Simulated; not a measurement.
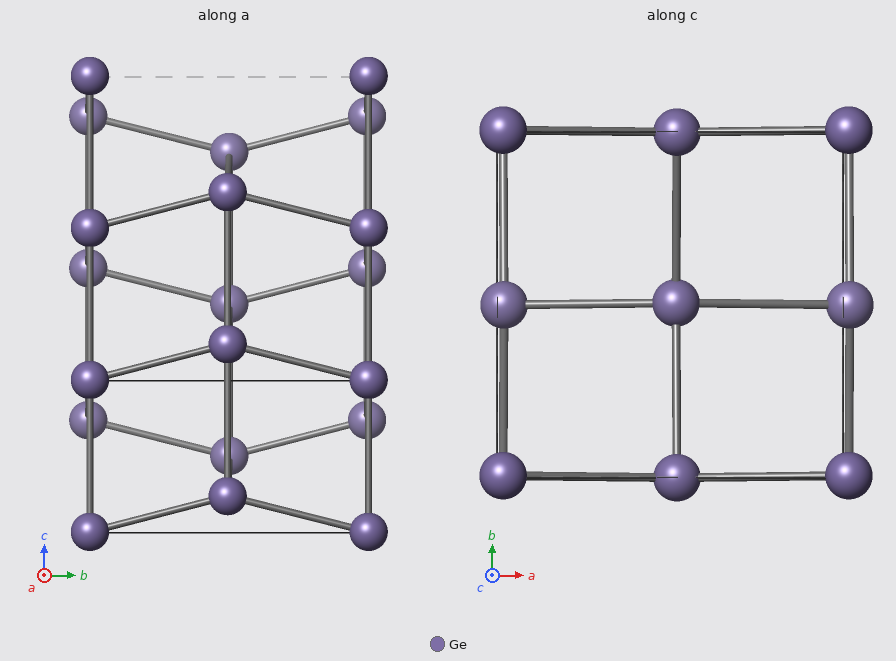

A ball-and-stick rendering, viewed along the a axis and along the c axis. The solid frame is a single drawn cell (a repeat of the simulation cell) within a 1×1×3 block.

Ge, a = 5.13 Å, b = 5.12 Å, c = 2.79 Å, α = 90.00°, β = 90.00°, γ = 90.00°.

Results below were computed with an electronic-structure code, DFT PBEsol, scalar-relativistic, plane waves, PAW; the settings were plane waves up to 420 eV, k-points about 0.18 Å⁻¹ apart, Gaussian smearing of 0.15 eV, no spin polarisation.

Question: Classify it as metallic or gapped, with the value.

Answer: No gap: in this calculation bands cross the Fermi level.

Question: Give the pressure and its sign.

Answer: The computed pressure is 0.0 GPa, close to zero. The stress isn't hydrostatic: its largest component is 1.0 GPa in size.

The model was built from a structure listed in the Materials Project. The cell was then strained or its atoms displaced on purpose. The program was used for an electronic-structure calculation on it.

The PBEsol single point behind this (2 atoms in its input) needed 20 s of wall time on 2 threads of Intel Xeon Platinum 8488C (Sapphire Rapids), with a peak memory of 0.98 GiB. The host was shared, so the time is rough. The program was a development build.
